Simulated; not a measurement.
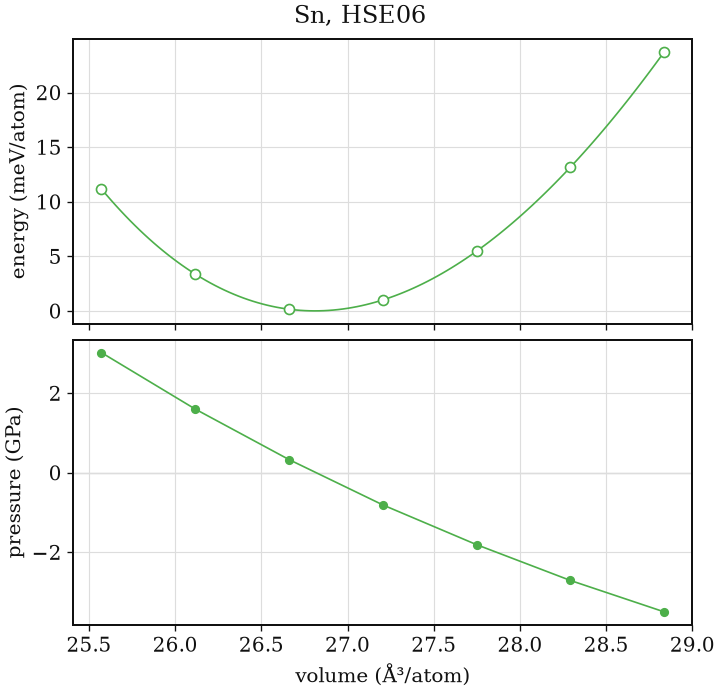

The plot gives the computed energy and pressure against volume for Sn, space group Im-3m (No. 229).

Cell as given: a = 3.282 Å, b = 3.282 Å, c = 3.282 Å, α = 109.47°, β = 109.47°, γ = 109.47°; 1 atom.

Computed with an electronic-structure code: plane-wave DFT, no spin polarisation; energies at scaled volumes of the given cell, shape and fractions fixed, counted from the fit's minimum, third-order Birch-Murnaghan fit. Level: HSE06.

- k mesh: 6×6×6
- occupations: Fermi–Dirac
- smearing width: 0.05 eV
- potentials: built-in PAW
- wave cutoff: 420 eV
- density cutoff: 1680 eV

Give the values behind the plot as a table.

```json
{"volume (Å³/atom)": "25.57", "energy (meV/atom)": "11.16", "pressure (GPa)": "3.02"}
{"volume (Å³/atom)": "26.12", "energy (meV/atom)": "3.38", "pressure (GPa)": "1.60"}
{"volume (Å³/atom)": "26.66", "energy (meV/atom)": "0.14", "pressure (GPa)": "0.33"}
{"volume (Å³/atom)": "27.20", "energy (meV/atom)": "1.01", "pressure (GPa)": "-0.81"}
{"volume (Å³/atom)": "27.75", "energy (meV/atom)": "5.48", "pressure (GPa)": "-1.81"}
{"volume (Å³/atom)": "28.29", "energy (meV/atom)": "13.18", "pressure (GPa)": "-2.71"}
{"volume (Å³/atom)": "28.84", "energy (meV/atom)": "23.75", "pressure (GPa)": "-3.50"}
```

Keep in mind: coarse k mesh.

Cost: a run of the HSE06 equation of state behind this took 67 s of wall time on 2 threads of AMD EPYC 7R13 (Zen 3). The host was shared, so the time is rough. The program was a development build.
